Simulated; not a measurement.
The structure in question:

```yaml
crystal:
  lattice:
    - [4.70536, 0.00000, 0.00000]
    - [0.00000, 4.70536, 0.00000]
    - [0.00000, 0.00000, 4.70536]
  atoms:
    - { symbol: Zr, position: [0.00000, 0.00000, 0.00000] }
    - { symbol: N, position: [0.50000, 0.00000, 0.00000] }
    - { symbol: Zr, position: [0.00000, 0.50000, 0.50000] }
    - { symbol: N, position: [0.50000, 0.50000, 0.50000] }
    - { symbol: Zr, position: [0.50000, 0.00000, 0.50000] }
    - { symbol: N, position: [0.00000, 0.00000, 0.50000] }
    - { symbol: Zr, position: [0.50000, 0.50000, 0.00000] }
    - { symbol: N, position: [0.00000, 0.50000, 0.00000] }
```

**Work out the structure from the coordinates.**

It has the composition ZrN. The atoms follow space group Fm-3m (No. 225); the Bravais lattice is face-centred cubic. Prototype: rock salt (NaCl type). Content of the cell: 4 Zr, 4 N (Z = 4). The polyhedra are ZrN6 octahedra; they share corners and edges. About every Zr there are six N in an octahedral arrangement at 2.35 Å. Around each N lie six Zr in an octahedral arrangement at 2.35 Å. Not all metal-metal contacts are counted. The bonds build a three-dimensional framework.

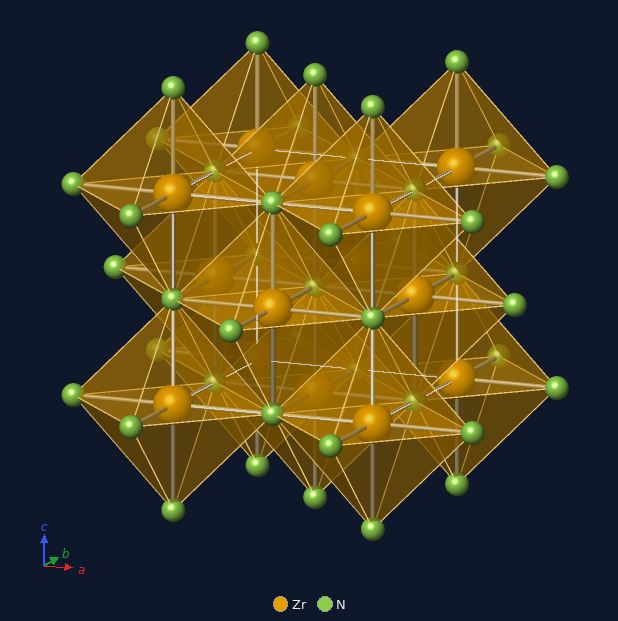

The figure gives a polyhedral picture of the atoms, viewed slightly off an axis. The conventional unit cell is outlined; an atom on or near a face, edge or corner is repeated at each equivalent position. Some atoms of the next cells are drawn as well.

The initial geometry was a structure as deposited in the Crystallography Open Database, with elements exchanged, so it need not be a known form of the compound. The cell was then strained or its atoms displaced on purpose. A calculation with the program used it as input.

At this level of theory the cell isn't at rest (stretched, at -15 GPa), so its distances can differ from those at equilibrium, the more so the softer the solid.

Timing: the PBE single point behind this (2 atoms in its input) took 4.8 s on one thread of Arm Neoverse N1. Command: `dft run input.yaml --threads 1 --pin off --max-ram 1331MiB --backend cpu --events-out ev --progress --plain --runs-dir out`. The host was shared, and the program was a development build.
